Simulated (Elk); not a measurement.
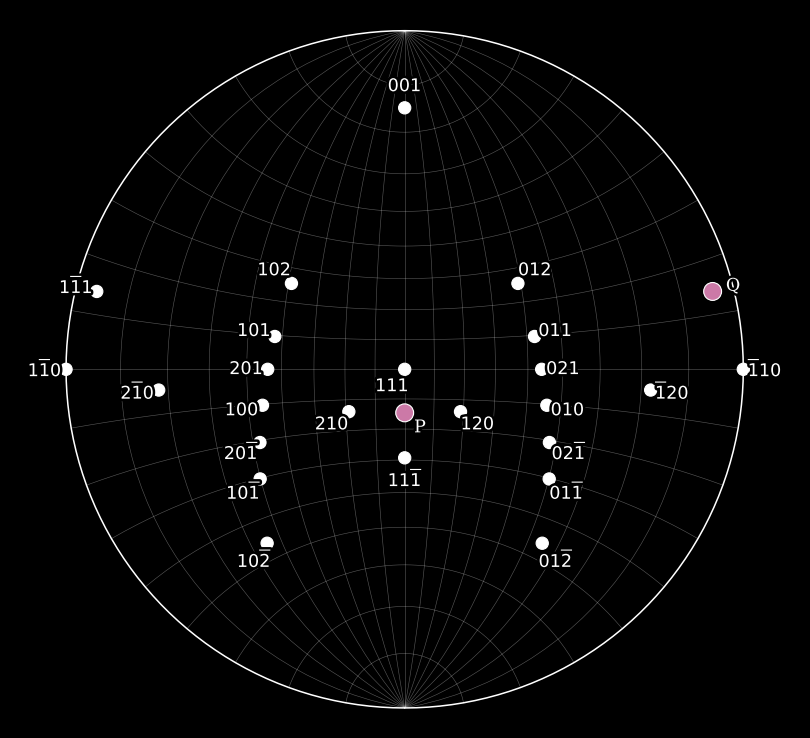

For Al2Ru, the input geometry of an electronic-structure calculation (not necessarily at equilibrium): stereographic projection of plane normals (upper hemisphere) centred on (1 1 1). All values are computed from the atomic coordinates in the standard setting (tolerance 0.002 Å).

a = 3.121 Å, b = 3.121 Å, c = 8.444 Å, α = 90.00°, β = 90.00°, γ = 90.00°.

**Index the poles marked P, Q.**

P is (1 1 0), 14.6° from the centre; Q is (−1 1 1), 86.3° from the centre.

**What is the angle between the normals of (2 1 0) and (1 1 −1), and what are their d_hkl = 1/|g|?**

23.4°; d = 1.396 Å and 2.135 Å.

The run behind this (3 atoms in its input) needed 3.6 min (wall time) on one thread (processor not recorded).
